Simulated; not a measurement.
## Geometry relaxation, with input and output: Ga23BAs24 (part 3 of 3)

Continued. System: Ga23BAs24 (defect cell, 48 atoms in the cell). Method: DFT PBE, scalar-relativistic, plane waves, PAW, spin-polarised; cutoff 420 eV, 2×2×2 k-mesh, Gaussian smearing of 0.05 eV, collinear spins. The structure derives from a Materials Project entry.

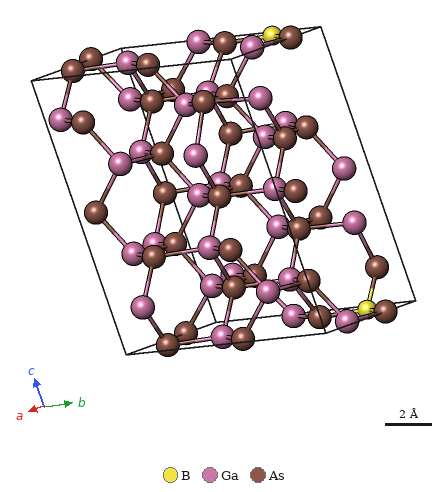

Fig. 1: The geometry at step 3 of the log (ball-and-stick view of the cell of the calculation, seen at an oblique angle).

**Output, continued**
```
    - { symbol: As, position: [0.9395187960837142, 0.2677491109971242, 0.3294318122583182] }
    - { symbol: As, position: [0.4377375609556282, 0.7696114451517737, 0.3335521115343115] }
    - { symbol: As, position: [0.5944571596516215, 0.4346578188465342, 0.16400683903742547] }
    - { symbol: As, position: [0.11103439352451955, 0.9255093443527838, 0.14595446884232993] }
--- Löwdin populations: 48 sites ---
  site symbol       q [e]    m [muB]
     0      B      3.4115     0.0000
     1     Ga     12.9475     0.0000
     2     Ga     12.9424     0.0000
     3     Ga     12.9422    -0.0000
     4     Ga     12.9255    -0.0000
     5     Ga     12.9433     0.0000
     6     Ga     12.9401     0.0000
     7     Ga     12.9399     0.0000
     8     Ga     12.9255    -0.0000
     9     Ga     12.9433     0.0000
    10     Ga     12.9423     0.0000
    11     Ga     12.9423     0.0000
    12     Ga     12.9468    -0.0000
    13     Ga     12.9487     0.0000
    14     Ga     12.9473     0.0000
    15     Ga     12.9476     0.0000
    16     Ga     12.9400     0.0000
    17     Ga     12.9413     0.0000
    18     Ga     12.9405     0.0000
    19     Ga     12.9404     0.0000
    20     Ga     12.9400     0.0000
    21     Ga     12.9413     0.0000
    22     Ga     12.9477     0.0000
    23     Ga     12.9472     0.0000
    24     As     14.8847    -0.0000
    25     As     15.0183     0.0000
    26     As     15.0218     0.0000
    27     As     15.0221     0.0000
    28     As     15.0209    -0.0000
    29     As     15.0226     0.0000
    30     As     15.0207     0.0000
    31     As     15.0207     0.0000
    32     As     15.0208     0.0000
    33     As     15.0226     0.0000
    34     As     15.0221     0.0000
    35     As     15.0218     0.0000
    36     As     14.8750    -0.0000
    37     As     15.0210    -0.0000
    38     As     14.8751    -0.0000
    39     As     15.0183    -0.0000
    40     As     15.0199    -0.0000
    41     As     15.0216     0.0000
    42     As     15.0215    -0.0000
    43     As     15.0211    -0.0000
    44     As     15.0198    -0.0000
    45     As     15.0215     0.0000
    46     As     15.0189    -0.0000
    47     As     14.8749    -0.0000
  spilling = 0.001507 (of n_electrons = 662.000000)
settings of this run that can trade accuracy for cost: output.eigenvalues: false. Do not mix this run's numbers with those of runs without the same settings; the input reference describes each key
```

**Trajectory as extended XYZ (Å, eV, eV/Å), 5 frames, from step=1 to step=5**
```
48
Lattice="5.9904 -3.4586 6.5861 -5.9904 3.4586 6.5861 -5.9904 -10.3757 -6.5861" Properties=species:S:1:pos:R:3:forces:R:3 step=1 energy=-203725.70737
B    -3.9507    2.3183    6.6358   -0.2663   0.1784  -0.1787
Ga    1.9968   -1.1529    6.5860    0.0372  -0.0144   0.0215
Ga   -5.9904   -8.0700    6.5860   -0.4256   0.1803   0.2238
Ga   -5.9904   -8.0700   -0.0001    0.1355   0.1596   0.1241
Ga   -1.9968   -8.0700   -0.0001    0.0105   0.0095   0.0185
Ga   -1.9968   -8.0700    6.5860   -0.1466  -0.0950  -0.0023
Ga   -3.9936   -4.6114   -0.0001   -0.0067  -0.0038   0.0194
Ga   -3.9936   -4.6114    6.5860    0.0073  -0.0053   0.0296
Ga    0.0000   -4.6114    6.5860   -0.0023  -0.0181   0.0171
Ga   -5.9904   -1.1528    6.5860    0.0011   0.3331  -0.0577
Ga   -1.9968   -1.1529    6.5860   -0.0604   0.2070   0.0024
Ga    3.9936   -4.6114    6.5860   -0.4490   0.3324   0.2369
Ga   -1.9968    1.1529    3.2929   -0.0635   0.0693   0.0032
Ga   -1.9968    1.1529    9.8791   -0.0703   0.0537  -0.0561
Ga   -3.9936   -9.2228    3.2929   -0.0493  -0.0392   0.1819
Ga   -3.9936   -9.2228   -3.2932   -0.0010   0.2178   0.0050
Ga   -5.9904   -5.7643    3.2930   -0.0173   0.0062   0.0007
Ga    0.0000   -9.2228    3.2930   -0.0071  -0.0101   0.0156
Ga   -7.9872   -2.3057    3.2929   -0.0107  -0.0142   0.0087
Ga   -1.9968   -5.7642    3.2929   -0.0021   0.0162   0.0113
Ga    1.9968   -5.7642    3.2929   -0.0092   0.0101   0.0013
Ga   -3.9936   -2.3057    3.2929    0.0017   0.0066   0.0124
Ga    0.0000   -2.3057    3.2930   -0.0185   0.0016  -0.0698
Ga    0.0000   -2.3057    9.8791    0.0040   0.0748   0.1294
As    1.9890   -1.1243    2.4665    0.1686  -0.3515  -1.8598
As    1.9968   -1.1529    9.0494    0.0063  -0.0074   0.0182
As   -5.9904   -8.0700   -4.1228   -0.0101   0.0214   0.0060
As   -5.9904   -8.0700    2.4633    0.0164   0.0053  -0.0257
As   -1.9968   -8.0700    2.4633    0.0065  -0.0009   0.0162
As   -7.9872   -4.6114    2.4633    0.0241   0.0112   0.0026
As   -3.9936   -4.6114    2.4633    0.0055  -0.0038  -0.0099
As    1.9968   -8.0700    2.4633    0.0057  -0.0008  -0.0106
As   -5.9904   -1.1528    2.4633    0.0039   0.0036   0.0208
As    0.0000   -4.6114    2.4633    0.0197  -0.0065  -0.0062
As   -1.9968   -1.1529    9.0494   -0.0163   0.0000  -0.0471
As   -1.9968   -1.1529    2.4633   -0.0210   0.0023   0.0336
As   -1.9826    1.1936    5.7599   -1.8205   0.5142   0.6734
As    3.9936   -2.3057    5.7564   -0.0846   0.0528   0.0047
As   -4.0533   -9.1897    5.7848    0.8510  -2.0732   0.2920
As   -3.9936   -9.2228   -0.8297   -0.0417  -0.0325  -0.0348
As   -5.9904   -5.7643    5.7564    0.0009   0.0033  -0.0212
As   -5.9904   -5.7643   -0.8297   -0.0183   0.0149  -0.0178
As   -1.9968   -5.7642   -0.8297   -0.0167   0.0041  -0.0222
As   -1.9968   -5.7642    5.7564   -0.0104   0.0169  -0.0214
As    1.9968   -5.7642    5.7564   -0.0010   0.0044  -0.0144
As   -3.9936   -2.3057    5.7564   -0.0148   0.0591  -0.0344
As    0.0000   -2.3057    5.7564    0.0156   0.0586  -0.0400
As   -6.0553    1.2144    5.7711    2.3398   0.0484   0.3995
48
Lattice="5.9904 -3.4586 6.5861 -5.9904 3.4586 6.5861 -5.9904 -10.3757 -6.5861" Properties=species:S:1:pos:R:3:forces:R:3 step=2 energy=-203726.90982
B    -3.9903    2.3331    6.6096   -0.0681  -0.0502  -0.1557
Ga    1.9965   -1.1516    6.5879    0.0195  -0.0086   0.0831
Ga   -5.9747   -8.0967    6.5865   -0.1034  -0.0139   0.0428
Ga   -6.0197   -8.0715   -0.0004   -0.0707   0.0311  -0.0016
Ga   -1.9992   -8.0711    0.0002   -0.0124  -0.0225   0.0584
Ga   -2.0157   -8.0893    6.5842   -0.0584  -0.1203   0.0181
Ga   -3.9944   -4.6103    0.0001   -0.0397  -0.0172   0.0075
Ga   -3.9941   -4.6095    6.5862   -0.0039   0.0591   0.0053
Ga    0.0003   -4.6082    6.5864    0.0116   0.0255   0.0602
Ga   -5.9837   -1.1207    6.5821    0.0910   0.1613   0.0060
Ga   -2.0075   -1.1223    6.5837   -0.0756   0.1696  -0.0331
Ga    4.0278   -4.6112    6.5860   -0.0576   0.1127   0.0540
Ga   -2.0090    1.1618    3.3211   -0.0795   0.0538   0.1258
Ga   -2.0125    1.1629    9.8617   -0.0688   0.0458  -0.0966
Ga   -3.9968   -9.2322    3.3219   -0.0297  -0.0952   0.1314
Ga   -3.9946   -9.2390   -3.3144   -0.0101  -0.0087  -0.0655
Ga   -5.9911   -5.7652    3.2939   -0.0079  -0.0062  -0.0169
Ga   -0.0015   -9.2242    3.2938    0.0076  -0.0078   0.0011
Ga   -7.9870   -2.3062    3.2939   -0.0045  -0.0124  -0.0182
Ga   -1.9958   -5.7632    3.2937    0.0161   0.0170  -0.0194
Ga    1.9977   -5.7626    3.2939   -0.0006   0.0121  -0.0189
Ga   -3.9932   -2.3033    3.2933    0.0131   0.0007   0.0039
Ga    0.0158   -2.2945    3.2716    0.0505   0.0474  -0.1007
Ga    0.0060   -2.2964    9.9089    0.0580   0.0827   0.1241
As    1.9983   -1.1411    2.3031    0.0027  -0.0775  -0.8840
As    1.9951   -1.1518    9.0545   -0.0060   0.0069  -0.1448
As   -5.9960   -8.0732   -4.1200   -0.0301   0.0005   0.0724
As   -5.9884   -8.0725    2.4640    0.0674  -0.0092   0.0912
As   -2.0021   -8.0730    2.4681   -0.0291  -0.0003   0.0550
As   -7.9869   -4.6125    2.4621    0.0120   0.0341   0.0266
As   -3.9935   -4.6110    2.4635    0.0011   0.0047   0.0072
As    1.9966   -8.0698    2.4635   -0.0015  -0.0018   0.0076
As   -5.9902   -1.1451    2.4685   -0.0135   0.0294   0.0530
As    0.0026   -4.6086    2.4608   -0.0255  -0.0270   0.0272
As   -1.9947   -1.1512    9.0480    0.0476  -0.0526   0.0933
As   -1.9960   -1.1450    2.4679   -0.0132   0.0298   0.0654
As   -2.1384    1.2566    5.8217   -0.8562   0.3324   0.2974
As    3.9897   -2.3028    5.7498   -0.0959   0.0567  -0.0935
As   -4.0138   -9.3639    5.8276    0.2198  -1.0208   0.2006
As   -4.0055   -9.2214   -0.8379   -0.1179  -0.0775  -0.1121
As   -5.9901   -5.7741    5.7592    0.0727  -0.0952  -0.0158
As   -5.9953   -5.7637   -0.8296    0.0372   0.0307   0.0016
As   -1.9919   -5.7594   -0.8279    0.0422   0.1194  -0.0292
As   -1.9980   -5.7697    5.7581   -0.0763  -0.0903  -0.0295
As    2.0066   -5.7580    5.7597    0.1263  -0.0101  -0.0174
As   -3.9957   -2.2965    5.7558   -0.0081  -0.0513   0.0055
As   -0.0057   -2.2950    5.7479    0.0151   0.1468  -0.1113
As   -5.8731    1.2576    5.8247    1.0529   0.2666   0.2382
48
Lattice="5.9904 -3.4586 6.5861 -5.9904 3.4586 6.5861 -5.9904 -10.3757 -6.5861" Properties=species:S:1:pos:R:3:forces:R:3 step=3 energy=-203727.22825
B    -3.9913    2.2974    6.5763    0.0761   0.0933   0.1557
Ga    1.9841   -1.1432    6.5654    0.0004  -0.0087  -0.0352
Ga   -5.9778   -8.1549    6.5878   -0.0594  -0.0743   0.0189
Ga   -6.0636   -8.0775    0.0026   -0.0008   0.0423   0.0318
Ga   -2.0120   -8.0795    0.0009   -0.0145  -0.0087   0.0024
Ga   -2.0445   -8.1568    6.5938    0.0018  -0.0671   0.0103
Ga   -3.9843   -4.6035    0.0052    0.0203   0.0118   0.0034
Ga   -3.9935   -4.6189    6.5921   -0.0027  -0.0239   0.0047
Ga    0.0023   -4.5875    6.5863    0.0078   0.0333  -0.0001
Ga   -5.9347   -1.0597    6.5928    0.0457   0.0165   0.0098
Ga   -2.0277   -1.0754    6.5884   -0.0140  -0.0235   0.0157
Ga    4.0753   -4.5762    6.5861    0.0161   0.1023   0.0337
Ga   -2.0455    1.1838    3.3653   -0.0356   0.0165   0.0336
Ga   -2.0426    1.1822    9.8000   -0.0187   0.0076  -0.1026
Ga   -4.0008   -9.2752    3.3704    0.0133  -0.0623   0.0828
Ga   -4.0081   -9.2649   -3.3632    0.0037   0.0224  -0.0720
Ga   -5.9880   -5.7725    3.2993   -0.0026  -0.0035   0.0146
Ga   -0.0049   -9.2281    3.3003    0.0148   0.0221  -0.0255
Ga   -7.9784   -2.3008    3.2997   -0.0082   0.0256   0.0258
Ga   -1.9949   -5.7702    3.2996   -0.0285  -0.0060   0.0202
Ga    2.0057   -5.7596    3.2985    0.0040   0.0086   0.0165
Ga   -3.9901   -2.2960    3.3007   -0.0117  -0.0212  -0.0289
Ga    0.0302   -2.2676    3.2197   -0.0010  -0.0083  -0.0534
Ga    0.0408   -2.2691    9.9570    0.0716   0.0190   0.0622
As    1.9872   -1.1427    2.1382    0.0767  -0.0760   0.3780
As    1.9934   -1.1497    9.0130    0.0020  -0.0003  -0.0196
As   -6.0233   -8.0816   -4.1056    0.0027  -0.0086  -0.0054
As   -5.9669   -8.0850    2.4833   -0.0264  -0.0045  -0.0259
As   -2.0224   -8.0883    2.4861   -0.0139   0.0100   0.0086
As   -7.9867   -4.6129    2.4734   -0.0093  -0.0115   0.0075
As   -3.9909   -4.6080    2.4719   -0.0075   0.0187   0.0016
As    1.9972   -8.0715    2.4722   -0.0194  -0.0018   0.0012
As   -5.9854   -1.1174    2.4856   -0.0156   0.0067   0.0136
As    0.0030   -4.6075    2.4726    0.0078   0.0197   0.0040
As   -1.9720   -1.1613    9.0692   -0.0109   0.0271  -0.0251
As   -2.0029   -1.1145    2.4792    0.0128   0.0017  -0.0053
As   -2.2616    1.3141    5.8663    0.3016  -0.2182  -0.1137
As    3.9612   -2.2844    5.6915   -0.0193   0.0152   0.0281
As   -4.0151   -9.5484    5.8795    0.1040   0.5618  -0.2356
As   -4.0457   -9.2239   -0.8813   -0.0165  -0.0183   0.0067
As   -5.9832   -5.8166    5.7699    0.0388   0.0029   0.0059
As   -5.9844   -5.7649   -0.8216   -0.0113   0.0003   0.0001
As   -1.9518   -5.7255   -0.8152   -0.0076  -0.0062  -0.0065
As   -2.0052   -5.8162    5.7704    0.0008   0.0068  -0.0061
As    2.0472   -5.7400    5.7691    0.0179  -0.0372   0.0061
As   -3.9880   -2.3063    5.7647   -0.0034   0.0228  -0.0004
As   -0.0250   -2.2529    5.7035    0.0043   0.0176   0.0088
As   -5.7179    1.3427    5.8781   -0.4859  -0.4428  -0.2511
48
Lattice="5.9904 -3.4586 6.5861 -5.9904 3.4586 6.5861 -5.9904 -10.3757 -6.5861" Properties=species:S:1:pos:R:3:forces:R:3 step=4 energy=-203727.27923
B    -3.9946    2.3083    6.5803   -0.0004   0.0022   0.0245
Ga    1.9758   -1.1390    6.5539   -0.0069   0.0125  -0.0064
Ga   -5.9974   -8.1731    6.5894    0.0024   0.0560  -0.0073
Ga   -6.0601   -8.0656    0.0024    0.0164  -0.0037  -0.0063
Ga   -2.0160   -8.0915    0.0001    0.0023  -0.0089  -0.0098
Ga   -2.0278   -8.1549    6.6019    0.0158   0.0225   0.0061
Ga   -3.9744   -4.6036    0.0098    0.0040   0.0103  -0.0042
Ga   -3.9887   -4.6271    6.5958   -0.0029  -0.0128  -0.0065
Ga    0.0122   -4.5788    6.5863    0.0048  -0.0118  -0.0077
Ga   -5.9293   -1.0795    6.6024   -0.0078  -0.0228   0.0073
Ga   -2.0320   -1.0905    6.5887    0.0031  -0.0099  -0.0012
Ga    4.0827   -4.5488    6.5899   -0.0473  -0.0310  -0.0101
Ga   -2.0501    1.1864    3.3775    0.0173  -0.0090   0.0063
Ga   -2.0318    1.1754    9.7733    0.0014   0.0025  -0.0042
Ga   -3.9989   -9.2837    3.3740    0.0005   0.0222  -0.0092
Ga   -4.0102   -9.2590   -3.3784   -0.0047   0.0043   0.0199
Ga   -5.9925   -5.7758    3.3101   -0.0004  -0.0034   0.0221
Ga   -0.0074   -9.2212    3.2906   -0.0073   0.0008  -0.0092
Ga   -7.9850   -2.2931    3.3086    0.0032   0.0060   0.0057
Ga   -2.0043   -5.7685    3.3077   -0.0042  -0.0064   0.0108
Ga    2.0083   -5.7529    3.3107    0.0019   0.0008   0.0225
Ga   -3.9963   -2.2958    3.2907   -0.0027   0.0061  -0.0095
Ga    0.0253   -2.2699    3.2094   -0.0060   0.0052   0.0100
Ga    0.0526   -2.2666    9.9595   -0.0179  -0.0125  -0.0059
As    1.9935   -1.1488    2.1646    0.0018  -0.0013   0.0078
As    1.9981   -1.1507    9.0068   -0.0034   0.0005  -0.0108
As   -6.0309   -8.0820   -4.1081   -0.0030  -0.0024   0.0045
As   -5.9616   -8.0835    2.4771    0.0100   0.0013   0.0057
As   -2.0304   -8.0848    2.4861    0.0022  -0.0012  -0.0048
As   -7.9854   -4.6087    2.4793    0.0033   0.0012  -0.0045
As   -3.9985   -4.6082    2.4755    0.0020  -0.0011  -0.0047
As    1.9942   -8.0634    2.4754    0.0016   0.0004  -0.0035
As   -5.9921   -1.1126    2.4862    0.0030   0.0006  -0.0051
As    0.0012   -4.6103    2.4799    0.0006  -0.0044  -0.0064
As   -1.9684   -1.1671    9.0633    0.0049  -0.0106   0.0043
As   -2.0038   -1.1075    2.4785   -0.0005   0.0008   0.0036
As   -2.2432    1.2974    5.8703    0.0203  -0.0067  -0.0201
As    3.9486   -2.2763    5.6706    0.0222  -0.0179   0.0197
As   -4.0040   -9.5028    5.8681   -0.0002   0.0177  -0.0210
As   -4.0524   -9.2224   -0.8908    0.0121   0.0111   0.0078
As   -5.9788   -5.8271    5.7796   -0.0083   0.0100   0.0079
As   -5.9774   -5.7584   -0.8282   -0.0012  -0.0148  -0.0045
As   -1.9493   -5.7358   -0.8088   -0.0093  -0.0058  -0.0006
As   -1.9951   -5.8145    5.7767   -0.0005   0.0089   0.0016
As    2.0602   -5.7386    5.7801   -0.0127   0.0070   0.0071
As   -3.9888   -2.3153    5.7582    0.0078   0.0081  -0.0057
As   -0.0281   -2.2512    5.6960    0.0019  -0.0146   0.0054
As   -5.7506    1.3052    5.8677   -0.0196  -0.0055  -0.0210
48
Lattice="5.9904 -3.4586 6.5861 -5.9904 3.4586 6.5861 -5.9904 -10.3757 -6.5861" Properties=species:S:1:pos:R:3:forces:R:3 step=5 energy=-203727.28048
B    -3.9962    2.3101    6.5820   -0.0002   0.0027   0.0051
Ga    1.9801   -1.1396    6.5510    0.0123  -0.0167   0.0078
Ga   -5.9923   -8.1582    6.5883   -0.0015  -0.0336   0.0043
Ga   -6.0561   -8.0689    0.0027   -0.0092   0.0085   0.0084
Ga   -2.0167   -8.0893   -0.0016   -0.0080   0.0152   0.0122
Ga   -2.0223   -8.1507    6.6027   -0.0090  -0.0192  -0.0012
Ga   -3.9778   -4.6042    0.0084   -0.0070  -0.0209   0.0073
Ga   -3.9890   -4.6249    6.5942    0.0088   0.0209   0.0105
Ga    0.0088   -4.5822    6.5847   -0.0122   0.0183   0.0101
Ga   -5.9305   -1.0856    6.6026    0.0063   0.0114  -0.0022
Ga   -2.0291   -1.0918    6.5892   -0.0019  -0.0009   0.0029
Ga    4.0716   -4.5616    6.5879    0.0260   0.0197   0.0073
Ga   -2.0477    1.1849    3.3769   -0.0101   0.0059  -0.0089
Ga   -2.0301    1.1750    9.7767   -0.0033  -0.0003   0.0118
Ga   -3.9977   -9.2800    3.3702   -0.0033  -0.0148   0.0080
Ga   -4.0095   -9.2574   -3.3728    0.0038  -0.0005  -0.0189
Ga   -5.9927   -5.7746    3.3163   -0.0016   0.0029  -0.0261
Ga   -0.0085   -9.2211    3.2867    0.0067  -0.0035   0.0065
Ga   -7.9849   -2.2912    3.3089   -0.0039  -0.0078  -0.0064
Ga   -2.0058   -5.7695    3.3094    0.0056   0.0082  -0.0133
Ga    2.0068   -5.7529    3.3163   -0.0025   0.0015  -0.0273
Ga   -3.9970   -2.2950    3.2866    0.0055  -0.0047   0.0070
Ga    0.0244   -2.2702    3.2122    0.0031  -0.0046  -0.0078
Ga    0.0501   -2.2695    9.9565    0.0090   0.0112   0.0040
As    1.9940   -1.1483    2.1671   -0.0011   0.0012   0.0088
As    1.9979   -1.1508    9.0055   -0.0010   0.0018   0.0019
As   -6.0294   -8.0820   -4.1079    0.0004   0.0024  -0.0024
As   -5.9611   -8.0813    2.4790    0.0002   0.0033  -0.0060
As   -2.0297   -8.0835    2.4837    0.0018   0.0019  -0.0058
As   -7.9844   -4.6078    2.4799    0.0008   0.0017   0.0079
As   -3.9994   -4.6091    2.4745   -0.0003   0.0006   0.0025
As    1.9942   -8.0619    2.4744   -0.0005  -0.0009   0.0010
As   -5.9927   -1.1135    2.4837   -0.0006  -0.0036  -0.0053
As    0.0005   -4.6115    2.4797   -0.0013  -0.0020   0.0090
As   -1.9699   -1.1684    9.0651   -0.0029  -0.0012  -0.0022
As   -2.0036   -1.1090    2.4780   -0.0021   0.0004  -0.0043
As   -2.2413    1.2971    5.8691    0.0049  -0.0041   0.0008
As    3.9572   -2.2820    5.6771   -0.0049   0.0048  -0.0055
As   -4.0021   -9.4985    5.8656    0.0047   0.0215  -0.0018
As   -4.0483   -9.2223   -0.8883   -0.0032  -0.0015   0.0008
As   -5.9807   -5.8182    5.7817    0.0019   0.0002  -0.0007
As   -5.9779   -5.7630   -0.8311    0.0070   0.0096  -0.0012
As   -1.9527   -5.7350   -0.8098    0.0013  -0.0023   0.0016
As   -1.9977   -5.8131    5.7763    0.0017  -0.0015   0.0006
As    2.0507   -5.7414    5.7815    0.0010  -0.0047  -0.0007
As   -3.9862   -2.3130    5.7549   -0.0042  -0.0117  -0.0014
As   -0.0252   -2.2544    5.6977   -0.0020   0.0010   0.0027
As   -5.7533    1.3025    5.8655   -0.0148  -0.0157  -0.0015
```

**Summary**

```tsv
quantity	value
outcome	converged
electrons treated	662
free energy	−203727.2805 eV
Fermi energy	8.241 eV
net moment of the cell	0.00 μB
integrated absolute moment	0.00 μB
final volume	1091.61 Å³
largest force (length of the vector) at the end	0.034 eV/Å
hardware	8 threads of AMD EPYC (Zen 5), 32 GiB of memory available, shared host
wall time	3 min (CPU time 22 min)
peak memory	12 GiB
```

**Notes**

Notes on the run: starting moments were lost or changed.
